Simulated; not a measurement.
**Energy of Al2Cu along a shift of atoms along one path**

System: Al2Cu (6 atoms in the cell).
Method: DFT r2SCAN, scalar-relativistic, plane waves, PAW, no spin polarisation.

The 7 runs differ only in the geometry, by a shift of atoms along one path in a fixed cell. The shift s is measured from run 4: Al3 moves along the Cartesian direction (0.00, −1.00, 0.00), and Al4, Cu5 and Cu6 with it in fixed proportion. The structure derives from a Materials Project entry.

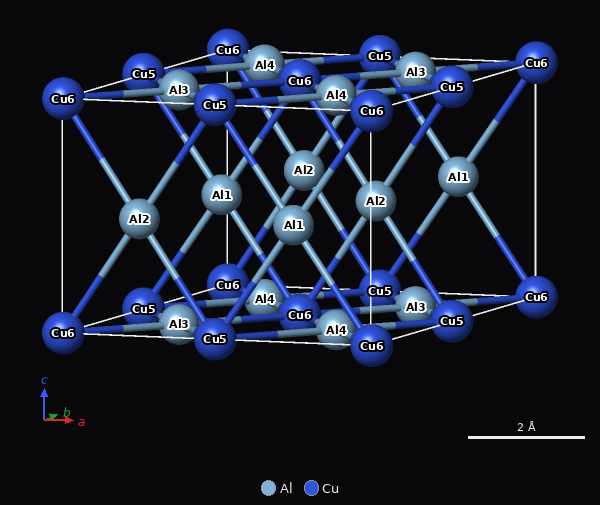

Figure 1. The structure of run 4 (ball-and-stick view of the cell 2 times as large as that of the calculation, set on its symmetry axes, seen slightly off an axis; atoms are numbered from 1 in the order of the input). An atom can appear more than once, as a periodic image.

**Input of run 4**
```yaml
crystal:
  lattice:
    - [4.0880282815, 0.0, 0.0]
    - [0.0, 4.0880282815, 2.8513253939]
    - [0.0, -4.0880282815, 2.8513253939]
  atoms:
    - { symbol: Al, position: [0.5, 0.75, 0.75] }
    - { symbol: Al, position: [0.5, 0.25, 0.25] }
    - { symbol: Al, position: [0.0, 0.4908268736, 0.0091731264] }
    - { symbol: Al, position: [0.0, 0.0091731264, 0.4908268736] }
    - { symbol: Cu, position: [0.0, 0.4964408771, 0.4964408771] }
    - { symbol: Cu, position: [0.0, 0.0035591229, 0.0035591229] }
basis:
  ecutwfc: 500
kpoints:
  mp_grid: { grid: [12, 10, 10] }
hamiltonian:
  xc: r2scan
scf:
  occupations: { method: gaussian, width: 0.15 }
output:
  forces: true
  stress: true
  eigenvalues: true
```

Command:
```bash
dft run input.yaml --threads 2 --pin off --max-ram 5120MiB --backend cpu --events-out ev --progress --plain --runs-dir out
```

Run 2 differs from it as follows:
```diff
-    - { symbol: Al, position: [0.0, 0.4908268736, 0.0091731264] }
-    - { symbol: Al, position: [0.0, 0.0091731264, 0.4908268736] }
-    - { symbol: Cu, position: [0.0, 0.4964408771, 0.4964408771] }
-    - { symbol: Cu, position: [0.0, 0.0035591229, 0.0035591229] }
+    - { symbol: Al, position: [0.0, 0.5122308352, -0.0122308352] }
+    - { symbol: Al, position: [0.0, -0.0122308352, 0.5122308352] }
+    - { symbol: Cu, position: [0.0, 0.5047454973, 0.5047454973] }
+    - { symbol: Cu, position: [0.0, -0.0047454973, -0.0047454973] }
```

**Results, with one run withheld**

| run | shift s of Al3 (Å) | free energy per atom, from the lowest run given (meV) | pressure (GPa) | force along the path (eV/Å) |
| --- | --- | --- | --- | --- |
| 1 | −0.2750 | 100.85 | 2.99 | 6.338 |
| 2 | −0.1750 | ? | ? | ? |
| 3 | −0.0500 | 0.00 | 0.08 | −0.745 |
| 4 | 0.0000 | 12.46 | 0.45 | −2.252 |
| 5 | 0.0500 | 37.68 | 1.18 | −3.813 |
| 6 | 0.0750 | 55.26 | 1.69 | −4.626 |
| 7 | 0.1000 | 76.27 | 2.29 | −5.466 |

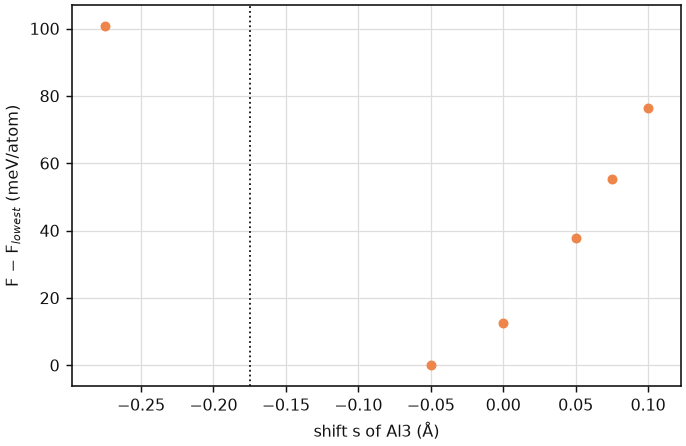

Figure 2. Free energy per atom of the runs given; the dotted line marks run 2.

What should run 2 give?

A cubic polynomial in the coordinate, fitted to the 6 runs given, misses them by at most 0.08 meV per atom. With x = s + 0.0167, it reads F = 6.8169 + 289.54 x + 2589.1 x² + 227.63 x³ (meV per atom). At run 2 it gives 24.96 meV per atom, and the run itself gives 23.45. The slope of the fit gives a force −dF/ds of 3.078 eV/Å along the path (summed over the atoms that move), and the printed forces give 3.024 eV/Å. The fit has its minimum at s = −0.0730 Å. The fit misses that run by 1.51 meV per atom.

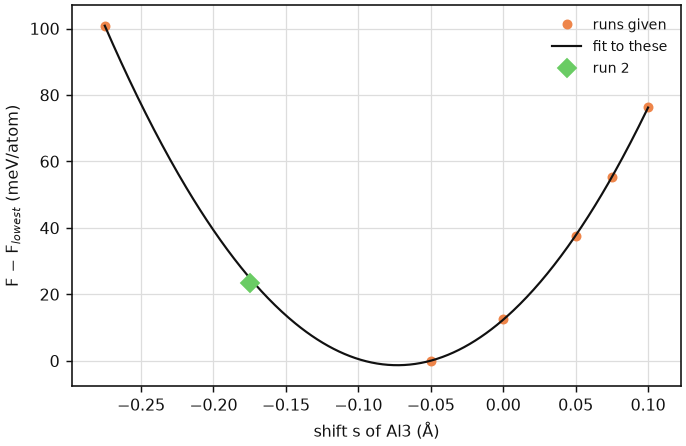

Figure 3. The fit and the withheld run.

**Output, shortened to warnings, some set-up lines, iterations and results (run 2)**
```
Basis set: ecut = 500 eV, 2423 PW (Γ), exchange–correlation on 120×160×160 points (64 copies of the dense FFT grid, shifted against one another)
Symmetry: 8 space group operations
k-points: 217 of 1200
Initial density: superposition of atomic densities (neutral atoms: chi_scale 0, normalization atom), corrected by the library's trained network
[...]
SCF iter   1: F=—  HF=-15424.204684 eV  |F-HF|=—  |Δ(HF+E_count)|=         —  Δρ=1.78e-2  dr2=2.08e-1  dr2_τ=2.11e-2  ethr=1.77e-3  ⟨swp⟩=7.0  Hψ=31285  notcnv=0  defer=1
SCF iter   2: F=—  HF=-15424.252032 eV  |F-HF|=—  |Δ(HF+E_count)|=   4.73e-2  Δρ=1.31e-2  dr2=8.62e-2  dr2_τ=1.11e-3  ethr=4.15e-4  ⟨swp⟩=2.0  Hψ=12755  notcnv=0  defer=234
SCF iter   3: F=—  HF=-15424.223889 eV  |F-HF|=—  |Δ(HF+E_count)|=   2.81e-2  Δρ=3.68e-3  dr2=1.42e-2  dr2_τ=5.09e-5  ethr=1.72e-4  ⟨swp⟩=2.1  Hψ=10832  notcnv=0  defer=234
SCF iter   4: F=—  HF=-15424.220779 eV  |F-HF|=—  |Δ(HF+E_count)|=   3.11e-3  Δρ=9.22e-4  dr2=7.36e-4  dr2_τ=9.50e-6  ethr=2.83e-5  ⟨swp⟩=1.3  Hψ=9130  notcnv=0  defer=234
SCF iter   5: F=—  HF=-15424.220821 eV  |F-HF|=—  |Δ(HF+E_count)|=   4.13e-5  Δρ=5.14e-4  dr2=2.23e-4  dr2_τ=1.22e-6  ethr=1.47e-6  ⟨swp⟩=2.0  Hψ=9157  notcnv=0  defer=234
SCF iter   6: F=—  HF=-15424.220772 eV  |F-HF|=—  |Δ(HF+E_count)|=   4.89e-5  Δρ=1.51e-4  dr2=2.12e-5  dr2_τ=1.02e-7  ethr=4.47e-7  ⟨swp⟩=2.3  Hψ=10217  notcnv=0  defer=234
SCF iter   7: F=—  HF=-15424.220771 eV  |F-HF|=—  |Δ(HF+E_count)|=   4.51e-7  Δρ=6.29e-5  dr2=2.94e-6  dr2_τ=7.16e-9  ethr=4.24e-8  ⟨swp⟩=2.4  Hψ=9968  notcnv=0  defer=234
SCF iter   8: F=-15424.220771 eV  HF=-15424.220771 eV  |F-HF|=1.20e-8  |Δ(HF+E_count)|=   7.85e-8  Δρ=8.09e-6  dr2=8.48e-8  dr2_τ=2.87e-10  ethr=2.00e-10  ⟨swp⟩=8.0  Hψ=32024 …
SCF 1 converged in 8 iterations: F = -15424.220771 eV  dr2 = 8.48e-8
SCF converged after 8 iterations
Free energy (F): -15424.220771 eV
Harris-Foulkes:  -15424.220771 eV  (|F-HF|=1.20e-8)
Internal energy: -15424.202858 eV  (E = F + TS)
E sigma→0 (E₀):  -15424.211815 eV
Entropy (-TS):   -0.017913 eV (-2.986 meV/atom)
Fermi energy:    9.568949 eV
--- Per-component energies (eV) ---
  E_band       = -1040.076356
  E_kinetic    = 692.316015
  E_local      = -12350.344497  (includes V_loc(G=0)·N_el)
  E_nonlocal   = 816.931808
  E_hartree    = 5565.762236
  E_xc         = -316.215743
  E_vxc        = -377.915967  (∫ρ·V_xc dr)
  E_paw        = -5238.336190  (= ΣΔE_a)
  E_vpaw       = -976.669966  (= ΣTr[D̂ρ^β])
  E_aug_tail   = 0.000288  (compensation charges beyond the density's cutoff)
  E_vtau       = 24.050665  (kinetic-family band-sum trace: ∫τ·v_τ [+ j·A + Jᵃ·Aᵃ] dr)
  E_ewald      = -4593.474126
  E_core_change = -0.842648  (= ΣΔE_core)
  E_smearing   = -0.017913  (= −TS)
  E_closure    = -0.000000  (closes the sum)
  Σ components = -15424.220771   (vs F -15424.220771, Δ=0.00e0)
--- Forces (eV/Å), atoms counted from 1 ---
  atom   1  Al    -0.00000000     0.00000000    -0.00000000
  atom   2  Al    -0.00000000     0.00000000    -0.00000000
  atom   3  Al     0.00000000    -1.28782203    -0.00000000
  atom   4  Al    -0.00000000     1.28782203     0.00000000
  atom   5  Cu     0.00000000     0.00000000    -0.82764931
  atom   6  Cu    -0.00000000     0.00000000     0.82764931
  max |Σ_I F_I| component: 1.11e-16 eV/Å
--- Stress (GPa, compression-positive) ---
        0.778383      -0.000000       0.000000
       -0.000000       1.300205      -0.000000
        0.000000      -0.000000       0.225416
  P = ⅓ Tr σ = 0.7680 GPa (7.680 kbar)
```

Cost: 7 timed runs behind this (r2SCAN single point; inputs of 6 atoms) took 12 to 13 s of wall time each (median 13 s), on 2 threads of AMD EPYC 9R45 (Zen 5). The hosts were shared with other jobs. The program was a development build.
